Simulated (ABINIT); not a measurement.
## C: band-structure run (part 4 of 4)

C (P6₃/mmc, 4 atoms in the cell); Kohn-Sham DFT of a periodic cell, LDA-Teter, PseudoDojo NC SR LDA v0.4.1 standard, no spin polarisation (ABINIT 10.8.3); cutoff 1115.67 eV, 12×12×7 k-mesh, fermi-dirac of 0.05 eV. The structure derives from an entry of the Crystallography Open Database.

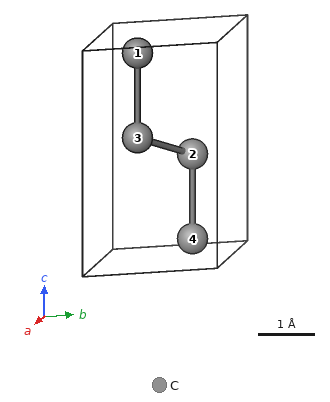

Figure 1. The structure as given in the input (ball-and-stick view of the cell of the calculation, seen slightly off an axis; atoms are numbered from 1 in the order of the input).

Log, continued
```
 cartesian coordinates (angstrom) at end:
    1      1.26104999913073     0.72806755647677     3.86118749738861
    2     -0.00000000001764     1.45613511295355     1.80188749878135
    3      1.26104999913073     0.72806755647677     2.31671249843317
    4     -0.00000000001764     1.45613511295355     0.25741249982591
 length scales=  1.000000000000  1.000000000000  1.000000000000 bohr
              =  0.529177210544  0.529177210544  0.529177210544 angstroms
 Eigenvalues (   eV  ) for nkpt=  56  k points:
 kpt#   1, nband= 16, wtk=  1.00000, kpt=  0.0000  0.0000  0.0000 (reduced coord)
 -11.32289   -5.41170   -3.37740    7.05744    7.05744    9.87960   10.33671   10.33671
  15.06505   15.06505   16.13135   18.16016   19.82413   19.82413   24.60410   27.48626
 kpt#   2, nband= 16, wtk=  1.00000, kpt=  0.0556  0.0000  0.0000 (reduced coord)
 -11.24728   -5.34426   -3.30657    6.66902    6.89525    9.75252   10.01231   10.19465
  15.13157   15.27644   16.27695   18.39789   19.89490   20.06767   24.67827   27.42067
 kpt#   3, nband= 16, wtk=  1.00000, kpt=  0.1111  0.0000  0.0000 (reduced coord)
 -11.02083   -5.14222   -3.09611    5.64448    6.47078    9.15736    9.39514    9.81729
  15.21833   15.82962   16.62466   19.05600   20.08252   20.74235   24.90830   26.64248
 kpt#   4, nband= 16, wtk=  1.00000, kpt=  0.1667  0.0000  0.0000 (reduced coord)
 -10.64468   -4.80643   -2.75319    4.25044    5.91053    7.98352    8.84384    9.30924
  15.21266   16.54562   17.04078   19.88448   20.32710   21.71887   25.29932   25.32718
 kpt#   5, nband= 16, wtk=  1.00000, kpt=  0.2222  0.0000  0.0000 (reduced coord)
 -10.12106   -4.33851   -2.29517    2.70051    5.32432    6.65015    8.12861    8.76851
  15.12203   17.24273   17.46135   20.35619   20.57580   22.85709   24.64838   25.78056
 kpt#   6, nband= 16, wtk=  1.00000, kpt=  0.2778  0.0000  0.0000 (reduced coord)
  -9.45391   -3.74130   -1.77587    1.15936    4.78415    5.25767    7.28418    8.26423
  14.98470   17.79390   17.86596   20.05127   20.81402   24.02572   25.10551   25.79360
 kpt#   7, nband= 16, wtk=  1.00000, kpt=  0.3333  0.0000  0.0000 (reduced coord)
  -8.65074   -3.01992   -1.52119    0.00499    3.87109    4.33328    6.35841    7.83988
  14.83349   18.15461   18.23580   19.39936   21.06211   25.10122   25.17591   26.23209
 kpt#   8, nband= 16, wtk=  1.00000, kpt=  0.3889  0.0000  0.0000 (reduced coord)
  -7.72890   -2.42487   -2.18563    0.13839    2.53922    3.99719    5.42745    7.52190
  14.69706   18.35218   18.53843   18.82715   21.34676   24.48074   25.96871   27.51197
 kpt#   9, nband= 16, wtk=  1.00000, kpt=  0.4444  0.0000  0.0000 (reduced coord)
  -6.74953   -3.66451   -1.27737    0.70025    1.32405    3.79054    4.63759    7.32579
  14.60169   18.44124   18.46663   18.73668   21.64841   23.88791   26.53158   28.62460
 kpt#  10, nband= 16, wtk=  1.00000, kpt=  0.5000  0.0000  0.0000 (reduced coord)
  -6.12498   -4.39114   -0.64262    0.58565    0.98275    3.72087    4.29087    7.25956
  14.56740   18.34548   18.46571   18.80538   21.80704   23.62544   26.72629   29.10599
 kpt#  11, nband= 16, wtk=  1.00000, kpt=  0.4667  0.0667  0.0000 (reduced coord)
  -6.04985   -4.33284   -0.57901    0.64495    1.03291    3.30277    4.26926    6.91654
  15.15494   16.90844   19.20329   19.90259   21.92381   23.60334   26.70413   28.88350
 kpt#  12, nband= 16, wtk=  1.00000, kpt=  0.4333  0.1333  0.0000 (reduced coord)
  -5.82484   -4.17053   -0.38818    0.81412    1.09308    2.38061    4.18501    6.03803
  15.55221   16.67365   20.16707   21.24293   22.34274   23.52255   26.63480   28.46955
 kpt#  13, nband= 16, wtk=  1.00000, kpt=  0.4000  0.2000  0.0000 (reduced coord)
  -5.45117   -3.95833   -0.07023    0.51677    1.05486    2.02367    3.98502    4.92190
  14.47022   18.70101   21.15294   22.22846   23.27611   23.34271   26.48904   27.22708
 kpt#  14, nband= 16, wtk=  1.00000, kpt=  0.3667  0.2667  0.0000 (reduced coord)
  -4.93135   -3.86840   -0.47432    0.37456    1.22936    2.40778    3.60553    3.89763
  13.78245   20.86506   21.87234   22.62424   23.01157   24.63324   25.69999   26.17205
 kpt#  15, nband= 16, wtk=  1.00000, kpt=  0.3333  0.3333  0.0000 (reduced coord)
  -4.27022   -4.27022   -0.89477    0.94557    0.94557    3.01777    3.01777    3.46239
  13.55320   22.38783   22.38783   22.49116   22.49116   24.76729   25.66575   25.66575
 kpt#  16, nband= 16, wtk=  1.00000, kpt=  0.3030  0.3030  0.0000 (reduced coord)
  -5.11865   -3.55497   -0.61763    0.17566    1.57295    2.33572    3.68964    3.73522
  13.72644   21.84515   21.86023   21.86227   23.06404   25.15888   25.44394   25.67491
 kpt#  17, nband= 16, wtk=  1.00000, kpt=  0.2727  0.2727  0.0000 (reduced coord)
  -6.13692   -2.74967   -0.75478    0.02385    1.58858    2.30139    4.33358    4.44418
  14.19449   20.70846   21.12277   21.20712   23.65865   24.67532   25.00239   25.77359
 kpt#  18, nband= 16, wtk=  1.00000, kpt=  0.2424  0.2424  0.0000 (reduced coord)
  -7.15076   -1.91299   -1.67300    0.85980    0.89364    3.12731    5.08558    5.25489
  14.85810   19.56216   20.33745   20.61126   23.92448   24.21992   24.46504   25.52030
 kpt#  19, nband= 16, wtk=  1.00000, kpt=  0.2121  0.2121  0.0000 (reduced coord)
  -8.09159   -2.52020   -1.30395    0.55459    1.81309    4.04482    5.92256    6.09085
  15.57745   18.51864   19.55599   20.17128   23.08853   23.77313   25.04244   25.22199
 kpt#  20, nband= 16, wtk=  1.00000, kpt=  0.1818  0.1818  0.0000 (reduced coord)
  -8.93013   -3.27273   -1.42172    1.09706    2.83418    5.04415    6.80111    6.91628
  16.14739   17.60435   18.81611   20.00992   22.24643   23.30365   25.07878   25.70251
 kpt#  21, nband= 16, wtk=  1.00000, kpt=  0.1515  0.1515  0.0000 (reduced coord)
  -9.65199   -3.91916   -1.90828    2.17089    3.87474    6.10908    7.68022    7.69354
  16.37496   16.82914   18.14108   20.13221   21.50856   22.76859   25.17996   26.43219
 kpt#  22, nband= 16, wtk=  1.00000, kpt=  0.1212  0.1212  0.0000 (reduced coord)
 -10.24927   -4.45322   -2.40329    3.40289    4.87646    7.21216    8.38966    8.51392
  16.19618   16.27900   17.54324   20.16345   20.89784   22.12436   25.56965   25.75742
 kpt#  23, nband= 16, wtk=  1.00000, kpt=  0.0909  0.0909  0.0000 (reduced coord)
 -10.71729   -4.87128   -2.81848    4.66228    5.76685    8.30528    8.98156    9.24988
  15.70442   15.99983   17.02539   19.70568   20.42351   21.37257   25.23884   26.23392
 kpt#  24, nband= 16, wtk=  1.00000, kpt=  0.0606  0.0606  0.0000 (reduced coord)
 -11.05323   -5.17114   -3.12605    5.82872    6.46601    9.30138    9.45085    9.83180
  15.35158   15.62450   16.58933   18.96452   20.08808   20.61554   24.87634   27.01085
 kpt#  25, nband= 16, wtk=  1.00000, kpt=  0.0303  0.0303  0.0000 (reduced coord)
 -11.25540   -5.35151   -3.31416    6.71360    6.90759    9.76608   10.04845   10.20694
  15.13741   15.24289   16.26241   18.37264   19.88951   20.04000   24.67026   27.44580
 kpt#  26, nband= 16, wtk=  1.00000, kpt=  0.0000  0.0000  0.0000 (reduced coord)
 -11.32289   -5.41170   -3.37740    7.05744    7.05744    9.87960   10.33671   10.33671
  15.06505   15.06505   16.13135   18.16016   19.82413   19.82413   24.60410   27.48626
 kpt#  27, nband= 16, wtk=  1.00000, kpt=  0.0000  0.0000  0.1000 (reduced coord)
 -11.25351   -6.01690   -2.65656    7.11332    7.11332    9.45830   10.20211   10.20211
  15.20786   15.20786   16.32038   18.14990   19.69108   19.69108   24.65119   27.53573
 kpt#  28, nband= 16, wtk=  1.00000, kpt=  0.0000  0.0000  0.2000 (reduced coord)
 -11.04563   -7.01846   -1.31069    7.27914    7.27914    8.36974    9.84768    9.84768
  15.59263   15.59263   16.74019   18.11674   19.32005   19.32005   24.80013   27.68027
 kpt#  29, nband= 16, wtk=  1.00000, kpt=  0.0000  0.0000  0.3000 (reduced coord)
 -10.69999   -7.98854    0.22407    6.90453    7.54933    7.54933    9.37079    9.37079
  16.13541   16.13541   17.17532   18.05320   18.77591   18.77591   25.06405   27.08624
 kpt#  30, nband= 16, wtk=  1.00000, kpt=  0.0000  0.0000  0.4000 (reduced coord)
 -10.21800   -8.85622    1.86153    5.26155    7.91391    7.91391    8.85510    8.85510
  16.76880   16.76880   17.52653   17.94648   18.13145   18.13145   25.44538   26.48421
 kpt#  31, nband= 16, wtk=  1.00000, kpt=  0.0000  0.0000  0.5000 (reduced coord)
  -9.60204   -9.60204    3.55695    3.55695    8.35724    8.35724    8.35724    8.35724
  17.44714   17.44714   17.44714   17.44714   17.77817   17.77817   25.92927   25.92927
 kpt#  32, nband= 16, wtk=  1.00000, kpt=  0.0556  0.0000  0.5000 (reduced coord)
  -9.52763   -9.52763    3.59391    3.59391    7.99237    7.99237    8.20693    8.20693
  17.39213   17.39213   17.68256   17.68256   18.01345   18.01345   25.81931   25.81931
 kpt#  33, nband= 16, wtk=  1.00000, kpt=  0.1111  0.0000  0.5000 (reduced coord)
  -9.30479   -9.30479    3.69276    3.69276    7.04306    7.04306    7.80962    7.80962
  17.14571   17.14571   18.32257   18.32257   18.67522   18.67522   25.50629   25.50629
 kpt#  34, nband= 16, wtk=  1.00000, kpt=  0.1667  0.0000  0.5000 (reduced coord)
  -8.93487   -8.93487    3.78531    3.78531    5.81844    5.81844    7.27825    7.27825
  16.79466   16.79466   19.21559   19.21559   19.41047   19.41047   25.09649   25.09649
 kpt#  35, nband= 16, wtk=  1.00000, kpt=  0.2222  0.0000  0.5000 (reduced coord)
  -8.42040   -8.42040    3.46226    3.46226    4.90365    4.90365    6.71609    6.71609
  16.43320   16.43320   19.81202   19.81202   20.19491   20.19491   24.86232   24.86232
 kpt#  36, nband= 16, wtk=  1.00000, kpt=  0.2778  0.0000  0.5000 (reduced coord)
  -7.76594   -7.76594    2.23972    2.23972    4.87647    4.87647    6.19408    6.19408
  16.13041   16.13041   19.61051   19.61051   21.11132   21.11132   25.04445   25.04445
 kpt#  37, nband= 16, wtk=  1.00000, kpt=  0.3333  0.0000  0.5000 (reduced coord)
  -6.98022   -6.98022    0.77444    0.77444    5.12103    5.12103    5.75617    5.75617
  15.93548   15.93548   18.95758   18.95758   21.85331   21.85331   25.48354   25.48354
 kpt#  38, nband= 16, wtk=  1.00000, kpt=  0.3889  0.0000  0.5000 (reduced coord)
  -6.08370   -6.08370   -0.65912   -0.65912    5.37876    5.37876    5.42871    5.42871
  15.87873   15.87873   18.17863   18.17863   22.36827   22.36827   25.87832   25.87832
 kpt#  39, nband= 16, wtk=  1.00000, kpt=  0.4444  0.0000  0.5000 (reduced coord)
  -5.14753   -5.14753   -1.93135   -1.93135    5.22693    5.22693    5.56624    5.56624
  15.95265   15.95265   17.52025   17.52025   22.65948   22.65948   26.10841   26.10841
 kpt#  40, nband= 16, wtk=  1.00000, kpt=  0.5000  0.0000  0.5000 (reduced coord)
  -4.58197   -4.58197   -2.61089   -2.61089    5.15883    5.15883    5.63464    5.63464
  16.03194   16.03194   17.23290   17.23290   22.75225   22.75225   26.17992   26.17992
 kpt#  41, nband= 16, wtk=  1.00000, kpt=  0.4667  0.0667  0.5000 (reduced coord)
  -4.51050   -4.51050   -2.55150   -2.55150    4.63672    4.63672    5.76893    5.76893
  16.55278   16.55278   17.28987   17.28987   22.48536   22.48536   26.15784   26.15784
 kpt#  42, nband= 16, wtk=  1.00000, kpt=  0.4333  0.1333  0.5000 (reduced coord)
  -4.29787   -4.29787   -2.38461   -2.38461    3.54559    3.54559    5.90297    5.90297
  17.45565   17.45565   17.87231   17.87231   21.85133   21.85133   26.01292   26.01292
 kpt#  43, nband= 16, wtk=  1.00000, kpt=  0.4000  0.2000  0.5000 (reduced coord)
  -3.95190   -3.95190   -2.15782   -2.15782    2.27899    2.27899    6.01608    6.01608
  17.71515   17.71515   19.37219   19.37219   21.30083   21.30083   25.69637   25.69637
 kpt#  44, nband= 16, wtk=  1.00000, kpt=  0.3667  0.2667  0.5000 (reduced coord)
  -3.50408   -3.50408   -2.01199   -2.01199    1.20220    1.20220    6.10590    6.10590
  18.01216   18.01216   19.70076   19.70076   21.91532   21.91532   25.38459   25.38459
 kpt#  45, nband= 16, wtk=  1.00000, kpt=  0.3333  0.3333  0.5000 (reduced coord)
  -3.17386   -3.17386   -2.09148   -2.09148    0.77860    0.77860    6.14356    6.14356
  18.17064   18.17064   19.49571   19.49571   22.50238   22.50238   25.39185   25.39185
 kpt#  46, nband= 16, wtk=  1.00000, kpt=  0.3030  0.3030  0.5000 (reduced coord)
  -3.63617   -3.63617   -1.75269   -1.75269    1.05134    1.05134    6.10466    6.10466
  18.06549   18.06549   19.69558   19.69558   22.14762   22.14762   25.09072   25.09072
 kpt#  47, nband= 16, wtk=  1.00000, kpt=  0.2727  0.2727  0.5000 (reduced coord)
  -4.55215   -4.55215   -1.01216   -1.01216    1.67647    1.67647    5.98090    5.98090
  17.93106   17.93106   20.10806   20.10806   21.44037   21.44037   24.52683   24.52683
 kpt#  48, nband= 16, wtk=  1.00000, kpt=  0.2424  0.2424  0.5000 (reduced coord)
  -5.52094   -5.52094   -0.10797   -0.10797    2.48122    2.48122    5.77814    5.77814
  17.89638   17.89638   20.35474   20.35474   20.82897   20.82897   24.10581   24.10581
 kpt#  49, nband= 16, wtk=  1.00000, kpt=  0.2121  0.2121  0.5000 (reduced coord)
  -6.43398   -6.43398    0.90435    0.90435    3.38031    3.38031    5.52884    5.52884
  17.94067   17.94067   19.72849   19.72849   21.00892   21.00892   23.95937   23.95937
 kpt#  50, nband= 16, wtk=  1.00000, kpt=  0.1818  0.1818  0.5000 (reduced coord)
  -7.25284   -7.25284    1.98568    1.98568    4.28272    4.28272    5.32180    5.32180
  17.98565   17.98565   19.03601   19.03601   21.16028   21.16028   24.07821   24.07821
 kpt#  51, nband= 16, wtk=  1.00000, kpt=  0.1515  0.1515  0.5000 (reduced coord)
  -7.96003   -7.96003    3.04222    3.04222    4.81915    4.81915    5.58322    5.58322
  17.95648   17.95648   18.47046   18.47046   21.07183   21.07183   24.35103   24.35103
 kpt#  52, nband= 16, wtk=  1.00000, kpt=  0.1212  0.1212  0.5000 (reduced coord)
  -8.54629   -8.54629    3.72038    3.72038    5.20234    5.20234    6.39675    6.39675
  17.80822   17.80822   18.09850   18.09850   20.61546   20.61546   24.71082   24.71082
 kpt#  53, nband= 16, wtk=  1.00000, kpt=  0.0909  0.0909  0.5000 (reduced coord)
  -9.00625   -9.00625    3.78527    3.78527    6.14775    6.14775    7.18789    7.18789
  17.60373   17.60373   17.89603   17.89603   19.78159   19.78159   25.13832   25.13832
 kpt#  54, nband= 16, wtk=  1.00000, kpt=  0.0606  0.0606  0.5000 (reduced coord)
  -9.33667   -9.33667    3.68024    3.68024    7.20443    7.20443    7.81722    7.81722
  17.47991   17.47991   17.74508   17.74508   18.79169   18.79169   25.54802   25.54802
 kpt#  55, nband= 16, wtk=  1.00000, kpt=  0.0303  0.0303  0.5000 (reduced coord)
  -9.53562   -9.53562    3.59003    3.59003    8.03328    8.03328    8.21930    8.21930
  17.44547   17.44547   17.59186   17.59186   18.00810   18.00810   25.83104   25.83104
 kpt#  56, nband= 16, wtk=  1.00000, kpt=  0.0000  0.0000  0.5000 (reduced coord)
  -9.60204   -9.60204    3.55695    3.55695    8.35724    8.35724    8.35724    8.35724
  17.44714   17.44714   17.44714   17.44714   17.77817   17.77817   25.92927   25.92927

== END DATASET(S) ==============================================================
================================================================================

 -outvars: echo values of variables after computation  --------
            acell      1.0000000000E+00  1.0000000000E+00  1.0000000000E+00 Bohr
           etotal1    -2.4117072346E+01
            fcart1     1.2711607789E-28  3.3433450815E-28 -8.0012097334E-04
                      -4.9434030292E-28 -6.1158751492E-28 -8.0012097334E-04
                      -9.8868060585E-29 -3.8326150935E-28  8.0012097334E-04
                       4.6609228561E-28  6.6051451611E-28  8.0012097334E-04
            rprim      4.7660782589E+00  0.0000000000E+00  0.0000000000E+00
                      -2.3830391295E+00  4.1275448487E+00  0.0000000000E+00
                       0.0000000000E+00  0.0000000000E+00  7.7830260169E+00
           strten1     6.0881640516E-04  6.0881640475E-04 -2.4854876035E-04
                       0.0000000000E+00  0.0000000000E+00  1.5127485927E-13
           xangst      1.2610499991E+00  7.2806755648E-01  3.8611874974E+00
                      -1.7639215986E-11  1.4561351130E+00  1.8018874988E+00
                       1.2610499991E+00  7.2806755648E-01  2.3167124984E+00
                      -1.7639215986E-11  1.4561351130E+00  2.5741249983E-01
             xred      6.6666666667E-01  3.3333333333E-01  9.3750000000E-01
                       3.3333333333E-01  6.6666666667E-01  4.3750000000E-01
                       6.6666666667E-01  3.3333333333E-01  5.6250000000E-01
                       3.3333333333E-01  6.6666666667E-01  6.2500000000E-02
 Calculation completed.
```

This output came from the following input.

Input
```
# Datasets: ground state, then fixed potential
ndtset 2

# Pseudopotentials
pp_dirpath "./"
pseudos "C.upf"

# Structure
acell 3*1.0
rprim
     4.7660782589     0.0000000000     0.0000000000
    -2.3830391295     4.1275448487     0.0000000000
     0.0000000000     0.0000000000     7.7830260169
ntypat 1
znucl 6
natom 4
typat 1 1 1 1
xred
     0.6666666667     0.3333333333     0.9375000000
     0.3333333333     0.6666666667     0.4375000000
     0.6666666667     0.3333333333     0.5625000000
     0.3333333333     0.6666666667     0.0625000000

# Plane-wave basis
ecut 1115.666836 eV

# Exchange and correlation
ixc 1

# Bands and occupations
occopt 3
tsmear 0.05 eV

# SCF cycle
nstep 100

# Output
iomode 3
prtwf 0
prteig 0
prtebands 0
enunit 1
prtden1 1
prtvha1 1
prtvclmb1 1
prtpot1 1
prtelf1 1

# Dataset 1
kptopt1 1
ngkpt1 12 12 7
nshiftk1 1
shiftk1 0.0 0.0 0.0
nband1 12
tolvrs1 1.0e-10

# Dataset 2: bands along G-M-K-G-A-L-H-A
iscf2 -2
getden2 1
nband2 16
nbdbuf2 2
tolwfr2 1.0e-12
kptopt2 -7
ndivsm2 5
prteig2 1
kptbounds2
     0.0000000000     0.0000000000     0.0000000000
     0.5000000000     0.0000000000     0.0000000000
     0.3333333333     0.3333333333     0.0000000000
     0.0000000000     0.0000000000     0.0000000000
     0.0000000000     0.0000000000     0.5000000000
     0.5000000000     0.0000000000     0.5000000000
     0.3333333333     0.3333333333     0.5000000000
     0.0000000000     0.0000000000     0.5000000000
```

Run as:
```bash
abinit run.abi > log 2>&1
```

Key numbers

- outcome: converged
- space group (tolerance 0.01 Å): P6₃/mmc (194)
- electrons treated: 16
- free energy: −656.2590 eV
- Fermi energy: 11.912 eV
- gap on the k-point mesh: 3.22 eV
- gap on the band path: 3.22 eV
- pressure: −9.50 GPa
- largest force (length of the vector): 0.041 eV/Å
- hardware: 1 thread of Arm Neoverse V2, 24 GiB of memory available, shared host
- wall time: 53 s
- peak memory: 0.1 GiB
